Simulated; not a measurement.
**Run report: Al₂GaN₃, band-structure calculation (part 2 of 2)**

Continued. System: Al₂GaN₃ (12 atoms in the cell). Method: DFT, r2SCAN+rVV10, plane waves, PAW, no spin polarisation; cutoff 500 eV, 10×10×4 k-mesh, Fermi–Dirac smearing of 0.03 eV. The structure derives from a Materials Project entry. The geometry comes from this level: r2scan-rvv10.

Geometry of the input (Å; fractional positions):
```
5.7290  -1.5634  0.0002
5.7290  1.5634  0.0002
-1.8924  0.0000  7.1565
Al 0.9442  0.9442  0.3893
Al 0.8889  0.8889  0.7767
Al 0.2230  0.2230  0.4445
Al 0.5540  0.5540  0.1131
Ga 0.2772  0.2772  0.0576
Ga 0.6097  0.6097  0.7218
N  0.1475  0.1475  0.1850
N  0.4815  0.4815  0.8526
N  0.8183  0.8183  0.5151
N  0.7646  0.7646  0.9015
N  0.0952  0.0952  0.5644
N  0.4312  0.4312  0.2432
```

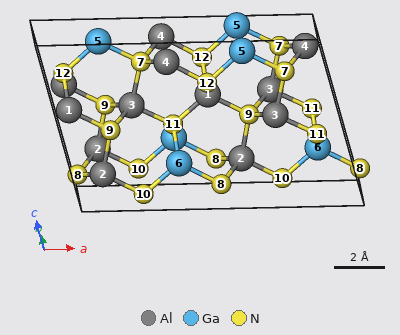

*The structure as given in the input (ball-and-stick view of the cell 2 times as large as that of the calculation, set on its symmetry axes, seen at an oblique angle; atoms are numbered from 1 in the order of the input).*

**File rho_z.tsv, continued**
```
1.387961	5.890486e-1
1.503625	6.101901e-1
1.619288	6.093999e-1
1.734952	5.842245e-1
1.850615	5.408988e-1
1.966278	4.870775e-1
2.081942	4.262400e-1
2.197605	3.613602e-1
2.313269	2.990970e-1
2.428932	2.466730e-1
2.544596	2.075261e-1
2.660259	1.822790e-1
2.775922	1.712533e-1
2.891586	1.749962e-1
3.007249	1.941109e-1
3.122913	2.290747e-1
3.238576	2.802417e-1
3.354240	3.461230e-1
3.469903	4.203119e-1
3.585566	4.930360e-1
3.701230	5.559099e-1
3.816893	6.025731e-1
3.932557	6.265295e-1
4.048220	6.227005e-1
4.163884	5.923633e-1
4.279547	5.439711e-1
4.395210	4.874440e-1
4.510874	4.302421e-1
4.626537	3.810054e-1
4.742201	3.549515e-1
4.857864	3.772781e-1
4.973528	4.820531e-1
5.089191	6.857211e-1
5.204855	9.303941e-1
5.320518	1.077188e0
5.436181	1.023862e0
5.551845	8.208703e-1
5.667508	6.129839e-1
5.783172	4.957422e-1
5.898835	4.714380e-1
6.014499	4.995213e-1
6.130162	5.445719e-1
6.245825	5.876425e-1
6.361489	6.181555e-1
6.477152	6.276322e-1
6.592816	6.114114e-1
6.708479	5.725540e-1
6.824143	5.200299e-1
6.939806	4.626833e-1
7.055469	4.081293e-1
7.171133	3.677417e-1
7.286796	3.615911e-1
```

**File v_z.tsv**
```
# z_ang	v_es[eV]	v_tot[eV]
# format = dft-planar-average/11
# xc	r2scan
# density_cutoff_ev	2500
# datasets	Al=:simpson_from_first_knot:soft:shift=0	Ga=:simpson_from_first_knot:soft:shift=0	N=:simpson_from_first_knot:soft:shift=0
# lattice	5.728956944	-1.563376171	0.000191996
# lattice	5.728956944	1.563376171	0.000191996
# lattice	-1.892403463	0.000000000	7.156480927
# sites	12
# site	13	10.081852108	0.000000000	2.786123031
# site	13	8.715126249	0.000000000	5.559021027
# site	13	1.714303809	0.000000000	3.181038552
# site	13	6.133804169	0.000000000	0.809943716
# site	31	3.066569960	0.000000000	0.412307304
# site	31	5.619524840	0.000000000	5.165593963
# site	7	1.340459437	0.000000000	1.324199701
# site	7	3.903998177	0.000000000	6.102045981
# site	7	8.401564797	0.000000000	3.686328028
# site	7	7.054295938	0.000000000	6.451866563
# site	7	0.023185287	0.000000000	4.038834309
# site	7	4.480261107	0.000000000	1.740780491
0.000000	5.998537e0	-4.059742e0
0.115663	5.294421e0	-4.598946e0
0.231327	4.616832e0	-5.352274e0
0.346990	4.139829e0	-6.024303e0
0.462654	3.876851e0	-6.592368e0
0.578317	3.758920e0	-7.090407e0
0.693981	3.607151e0	-7.615640e0
0.809644	3.324371e0	-8.298004e0
0.925307	2.976062e0	-8.964676e0
1.040971	2.622879e0	-9.586176e0
1.156634	2.260213e0	-1.010717e1
1.272298	1.965788e0	-1.047992e1
1.387961	1.857734e0	-1.064111e1
1.503625	2.032236e0	-1.042165e1
1.619288	2.568381e0	-9.801695e0
1.734952	3.418322e0	-8.763861e0
1.850615	4.383921e0	-7.495467e0
1.966278	5.252257e0	-6.261825e0
2.081942	5.885975e0	-5.207395e0
2.197605	6.235453e0	-4.418857e0
2.313269	6.357757e0	-3.859628e0
2.428932	6.287254e0	-3.488756e0
2.544596	5.991811e0	-3.543065e0
2.660259	5.553882e0	-3.994463e0
2.775922	5.165016e0	-4.498114e0
2.891586	4.911084e0	-5.025187e0
3.007249	4.731968e0	-5.579576e0
3.122913	4.460491e0	-6.235490e0
3.238576	3.993010e0	-7.097273e0
3.354240	3.414292e0	-8.085866e0
3.469903	2.775195e0	-9.104671e0
3.585566	2.130474e0	-1.003293e1
3.701230	1.623217e0	-1.075738e1
3.816893	1.400171e0	-1.110043e1
3.932557	1.574756e0	-1.090379e1
4.048220	2.206759e0	-1.020019e1
4.163884	3.221978e0	-9.035650e0
4.279547	4.406650e0	-7.565030e0
4.395210	5.482547e0	-6.156294e0
4.510874	6.238337e0	-5.063351e0
4.626537	6.589982e0	-4.349888e0
4.742201	6.577971e0	-3.977288e0
4.857864	6.249370e0	-3.943469e0
4.973528	5.624293e0	-4.288413e0
5.089191	4.900555e0	-4.975430e0
5.204855	4.328822e0	-5.686396e0
5.320518	3.978025e0	-6.279366e0
5.436181	3.824354e0	-6.805938e0
5.551845	3.760094e0	-7.245512e0
5.667508	3.601532e0	-7.812303e0
5.783172	3.311912e0	-8.477733e0
5.898835	2.936699e0	-9.169183e0
6.014499	2.470092e0	-9.884962e0
6.130162	2.000279e0	-1.047086e1
6.245825	1.690468e0	-1.084517e1
6.361489	1.667465e0	-1.085000e1
6.477152	2.035479e0	-1.039584e1
6.592816	2.823856e0	-9.494030e0
6.708479	3.893792e0	-8.198035e0
6.824143	5.001202e0	-6.778303e0
6.939806	5.906736e0	-5.547341e0
7.055469	6.461739e0	-4.652548e0
7.171133	6.630546e0	-4.113825e0
7.286796	6.469477e0	-3.903059e0
```

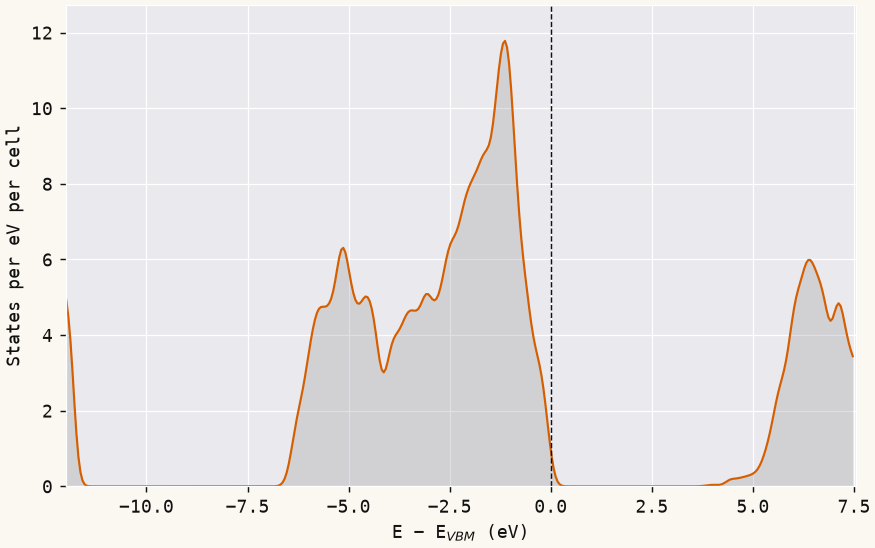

*Density of states (the curve is built from the levels of the k mesh with Gaussians 0.3 eV wide, which also blur the band edges), with energies from the valence-band top.*

There is a gap of 3.88 eV on the k-point mesh. Small ripples come from the finite k-point mesh.

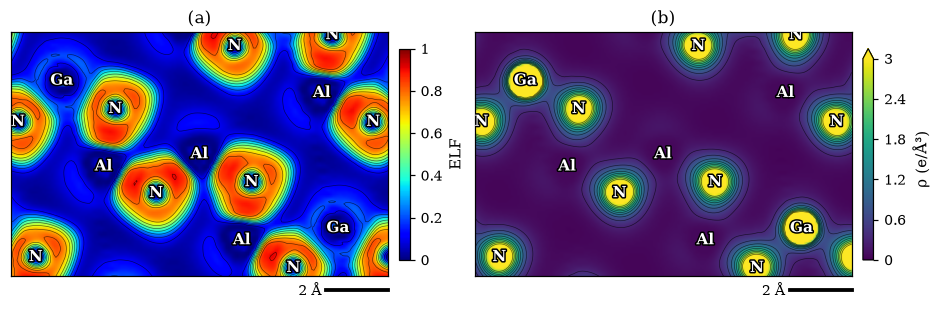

*(a) electron localisation function; (b) valence charge density (pseudo) on the (010) plane of the conventional cell.*

Al–N (1.88 Å): ρ is about 0.71 e/Å³ halfway; the ELF peaks at about 0.90 between the atoms (a shared but strongly polarised pair). Ga–N (1.93 Å): ρ at the midpoint is about 0.77 e/Å³; the ELF is about 0.50 at the midpoint. Away from the nuclei the density in this plane falls to 0.03 e/Å³ at its lowest. Core electrons are frozen (PAW), so the fields are smoothed inside the atomic spheres.

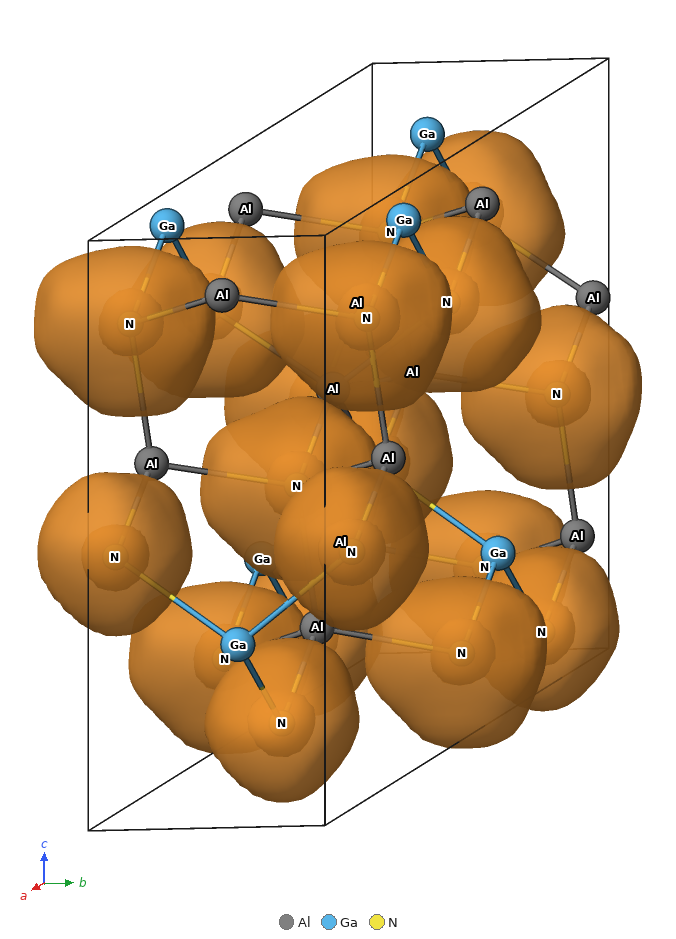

*Isosurface of the electron localisation function at 0.65 (orange), seen at an oblique angle. Core shells and regions of very low density are left out. Sticks mark near contacts. The outline is the cell set on symmetry axes.*

Values along the shortest contacts: Al–N (1.88 Å): the ELF peaks at about 0.90 between the atoms, which marks a shared but strongly polarised pair. Ga–N (1.93 Å): the ELF is about 0.50 at the midpoint.

**Key numbers**

```json
{"quantity": "outcome", "value": "converged"}
{"quantity": "space group (tolerance 0.01 Å)", "value": "Cm (8)"}
{"quantity": "electrons treated", "value": "68"}
{"quantity": "free energy", "value": "−12061.4315 eV"}
{"quantity": "Fermi energy", "value": "9.836 eV"}
{"quantity": "gap on the k-point mesh", "value": "3.88 eV"}
{"quantity": "pressure", "value": "0.01 GPa"}
{"quantity": "largest force (length of the vector)", "value": "0.002 eV/Å"}
{"quantity": "wall time", "value": "54 s (CPU time 3.6 min)"}
{"quantity": "peak memory", "value": "1.3 GiB"}
```

Hardware: 4 threads of Arm Neoverse V2. The host was shared, and the program was a development build.
